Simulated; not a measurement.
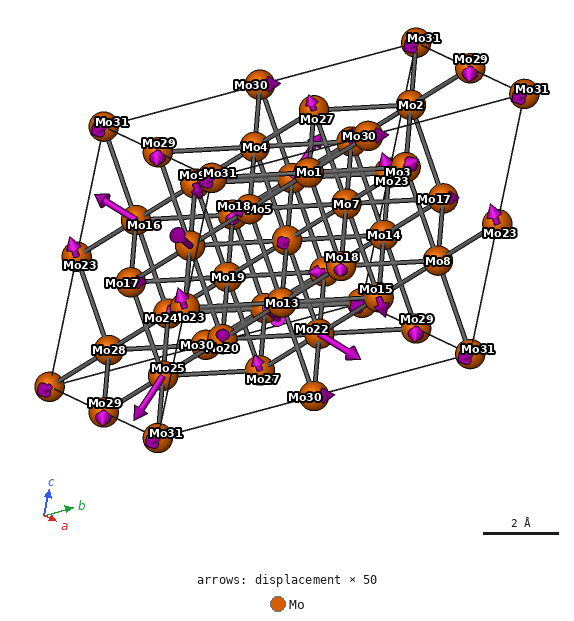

A relaxation of a defect cell of composition Mo. The starting structure is drawn; purple arrows show the displacements, magnified 50 times.

Style: ball-and-stick. Shown: the cell of the calculation, slightly off an axis.

Case: Mo vacancy (site a), charge +0, atoms relaxed at the host's cell.

Method: DFT PBE, scalar-relativistic, plane waves, PAW.

Input
```yaml
crystal:
  lattice:
    - [6.3212044168, 0.0, -6.3212044168]
    - [6.3212044168, -6.3212044168, 0.0]
    - [0.0, -6.3212044168, -6.3212044168]
  atoms:
    - { symbol: Mo, position: [0.875, 0.375, 0.875] }
    - { symbol: Mo, position: [0.375, 0.875, 0.875] }
    - { symbol: Mo, position: [0.75, 0.75, 0.75] }
    - { symbol: Mo, position: [0.375, 0.375, 0.875] }
    - { symbol: Mo, position: [0.75, 0.25, 0.75] }
    - { symbol: Mo, position: [0.25, 0.75, 0.75] }
    - { symbol: Mo, position: [0.625, 0.625, 0.625] }
    - { symbol: Mo, position: [0.875, 0.875, 0.375] }
    - { symbol: Mo, position: [0.25, 0.25, 0.75] }
    - { symbol: Mo, position: [0.625, 0.125, 0.625] }
    - { symbol: Mo, position: [0.125, 0.625, 0.625] }
    - { symbol: Mo, position: [0.5, 0.5, 0.5] }
    - { symbol: Mo, position: [0.875, 0.375, 0.375] }
    - { symbol: Mo, position: [0.375, 0.875, 0.375] }
    - { symbol: Mo, position: [0.75, 0.75, 0.25] }
    - { symbol: Mo, position: [0.125, 0.125, 0.625] }
    - { symbol: Mo, position: [0.5, 0.0, 0.5] }
    - { symbol: Mo, position: [0.0, 0.5, 0.5] }
    - { symbol: Mo, position: [0.375, 0.375, 0.375] }
    - { symbol: Mo, position: [0.75, 0.25, 0.25] }
    - { symbol: Mo, position: [0.25, 0.75, 0.25] }
    - { symbol: Mo, position: [0.625, 0.625, 0.125] }
    - { symbol: Mo, position: [0.0, 1.0, 0.5] }
    - { symbol: Mo, position: [0.25, 0.25, 0.25] }
    - { symbol: Mo, position: [0.625, 0.125, 0.125] }
    - { symbol: Mo, position: [0.125, 0.625, 0.125] }
    - { symbol: Mo, position: [0.5, 0.5, 0.0] }
    - { symbol: Mo, position: [0.125, 0.125, 0.125] }
    - { symbol: Mo, position: [0.5, 0.0, 0.0] }
    - { symbol: Mo, position: [0.0, 0.5, 0.0] }
    - { symbol: Mo, position: [0.0, 0.0, 0.0] }
basis:
  ecutwfc: 420
  xc_grid: 2
kpoints:
  mp_grid: { grid: [6, 6, 6], shift: [0.0, 0.0, 0.0] }
hamiltonian:
  xc: pbe
scf:
  occupations: { method: gaussian, width: 0.1 }
output:
  forces: true
  stress: false
  eigenvalues: true
relax:
  adjacent_minimum: "off"
  f_tol: 0.025
  max_steps: 45
```

Run as
```bash
dft run input.yaml --threads 4 --pin off --max-ram 8192MiB --backend cpu --events-out ev --progress --plain --runs-dir out
```

Question: What did the optimiser do to the structure, and how much energy did it gain?

Answer: After 1 accepted move (2 points after the start) the energy has fallen by 50.3 meV per cell of the calculation. Largest force component: 0.36 eV/Å at the start, 0.016 eV/Å at the end. The line search rejected the trial step at point 1 of the run, counted from 0. The largest moves, 0.029 Å, are those of Mo10, Mo11, Mo16, Mo22, Mo25 and Mo26. Mo16 goes along [−1 −1 1]. The cell stays as it was. Near-neighbour distances that change, for instance: Mo10–Mo23 2.737 → 2.716 Å, Mo10–Mo12 2.737 → 2.751 Å, Mo12–Mo19 2.737 → 2.728 Å.

Cost: the PBE relaxation behind this (31 atoms in its input) needed 2.4 min (wall time) on 4 threads of AMD EPYC 7R43 (Zen 3), with a peak memory of 3.3 GiB. The machine was shared with other jobs. The program was a development build.
